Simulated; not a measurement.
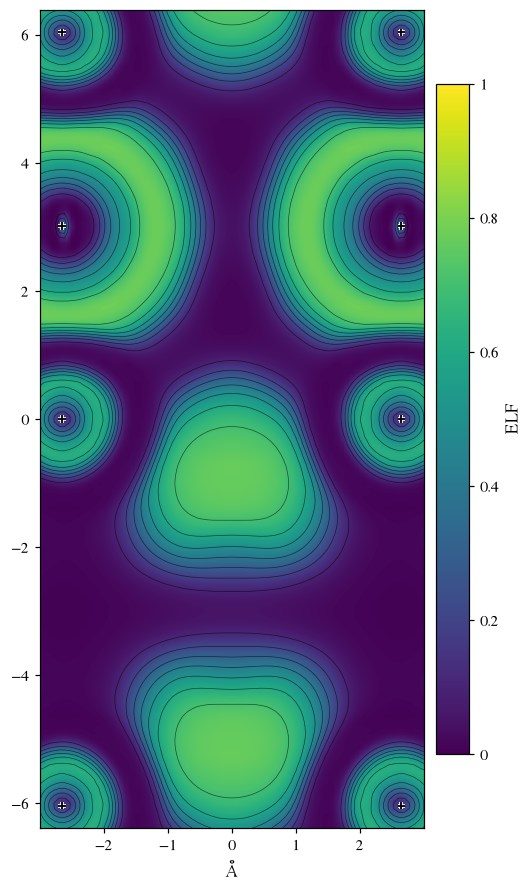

The electron localisation function on a plane through atoms (crosses mark nuclei in the plane).

Method: DFT r2SCAN, scalar-relativistic, plane waves, PAW.

Candidates:
A. Sn, a = 3.18 Å, b = 5.83 Å, c = 3.18 Å, α = 90.00°, β = 90.00°, γ = 90.00°. Space group Pmmn; computed pressure about −3 GPa in this cell.
B. Na₂Te, a = 5.30 Å, b = 5.30 Å, c = 12.07 Å, α = 90.00°, β = 90.00°, γ = 120.00°. Space group R-3m.
C. Sc, a = 4.54 Å, b = 4.54 Å, c = 4.54 Å, α = 90.00°, β = 90.00°, γ = 90.00°. Space group Fm-3m; computed pressure about 4 GPa in this cell; computed without spin polarisation.

Question: Which system is this?

Answer: Candidate B: Na₂Te on the (100) plane of the conventional cell, which holds Na and Te. Na–Te (3.02 Å): the ELF peaks at about 0.75 in the valence shell of Te, 1.4 Å from its nucleus, and is about 0.75 at the midpoint.

Timing: 3 timed runs behind this (r2SCAN single point) needed 7.1 to 35 s of wall time each, on 1 to 2 threads of Arm Neoverse V1 or Arm Neoverse V2. The hosts were shared, so the times are rough. The program was a development build.
